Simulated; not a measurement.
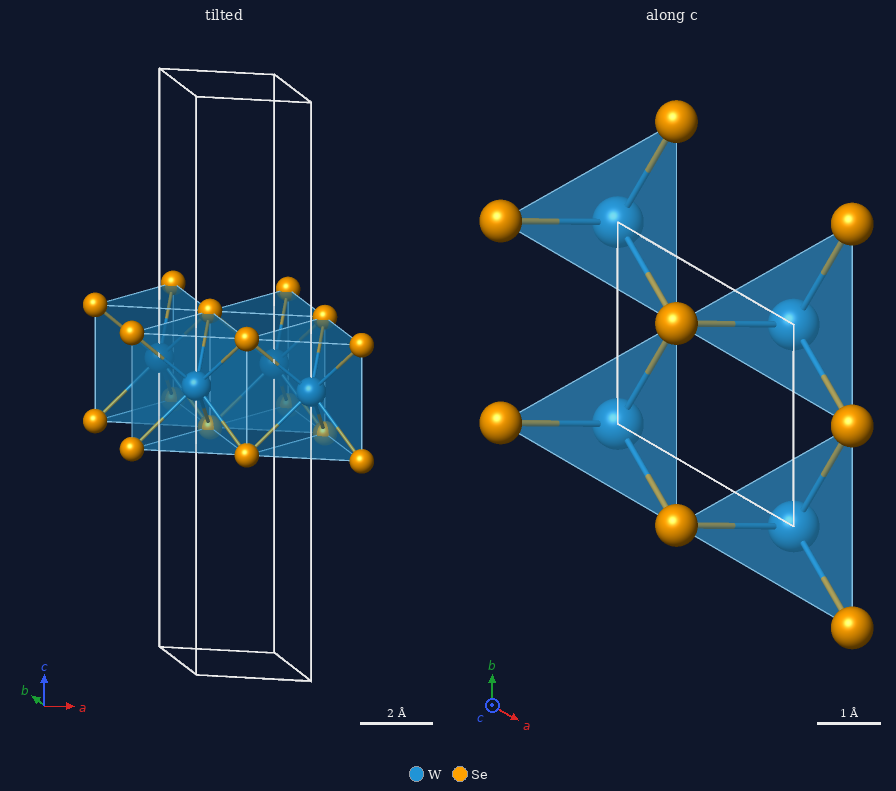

Crystal structure, polyhedral style, seen slightly off an axis and along the c axis. Atoms at the boundary of the simulation cell (the box) are drawn once for each face, edge or corner they touch. Some atoms of the next cells are drawn as well.

In words:

- The structure is one of WSe₂.
- Cell content: 1 W, 2 Se, that is 1 formula unit.
- The polyhedra are WSe6 trigonal prisms; they share edges.
- W bonds to six Se in a trigonal prismatic arrangement at about 2.5 Å. Se is linked to three W in a trigonal pyramidal arrangement at about 2.5 Å. Some metal-metal contacts may not be counted.
- The contacts within bonding distance build WSe2 layers parallel to (001).

It derives from a structure listed in the Materials Project. The cell was then strained or its atoms displaced on purpose. It was the input of a calculation with the program.

The PBEsol single point behind this (3 atoms in its input) took 42 s on one thread of Intel Xeon at 2.5 GHz (Skylake/Cascade Lake), with a peak memory of 0.58 GiB. The host was shared, and the program was a development build.
